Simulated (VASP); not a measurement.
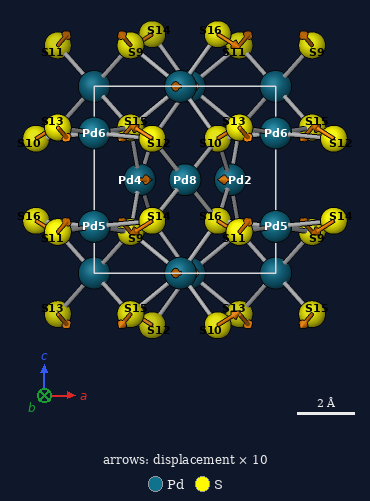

This is a relaxation of solid PdS (set up in P4_2/m). The starting structure is drawn; orange arrows show the displacements (the part carried along by the change of the cell is left out), 10 times their true length.

The picture is a ball-and-stick view of the cell of the calculation, seen along the b axis.

The run lets cell and atoms move.

All numbers below come from VASP 6.6.1, Kohn-Sham DFT of a periodic cell, PBE, VASP PAW PBE potentials, recommended.

Input
```
PREC = Accurate
ENCUT = 600
EDIFF = 1E-6
ISMEAR = 1
SIGMA = 0.1
LREAL = F
LASPH = T
NELM = 80
ALGO = Normal
ISIF = 3
LWAVE = F
LCHARG = F
GGA = PE
IBRION = 2
NSW = 90
EDIFFG = -0.01
KPAR = 8
```

Run as
```bash
cat potpaw_PBE.64/Pd/POTCAR potpaw_PBE.64/S/POTCAR > POTCAR
mpirun -np 8 vasp_std > vasp.out
```

**Which element moves most?**

Sulfur: up to 0.11 Å, against 0.06 Å for palladium.

**What did the optimiser do to the structure, and how much energy did it gain?**

Over 12 geometry steps the energy falls by 57.2 meV per atom. The largest force component goes from 1.4 to 0.0031 eV/Å. The pressure goes from 6.17 to 0.01 GPa. The largest moves relative to the cell, 0.11 Å, are those of S atoms. By element the largest moves are S 0.11 Å, Pd 0.06 Å. The volume changes by +3.4 %, with a = b 6.429 → 6.509 Å (+1.2 %), c 6.608 → 6.663 Å (+0.8 %). Some distances before and after: Pd–S 2.260 → 2.336 Å, Pd–S 2.294 → 2.361 Å, Pd–S 2.434 → 2.368 Å, Pd–S 2.333 → 2.374 Å. Among the angles between lasting bonds that change: S–Pd–S 107.5° → 100.4°, Pd–S–Pd 119.6° → 124.4°, Pd–S–Pd 120.5° → 116.2°. The space group stays P4_2/m (No. 84).

Time and hardware: the PBE cell relaxation behind this (16 atoms in its input) needed 37 min of wall time on 8 MPI ranks of Intel Xeon Platinum 8488C (Sapphire Rapids). The host was shared with other jobs, which can slow a run.
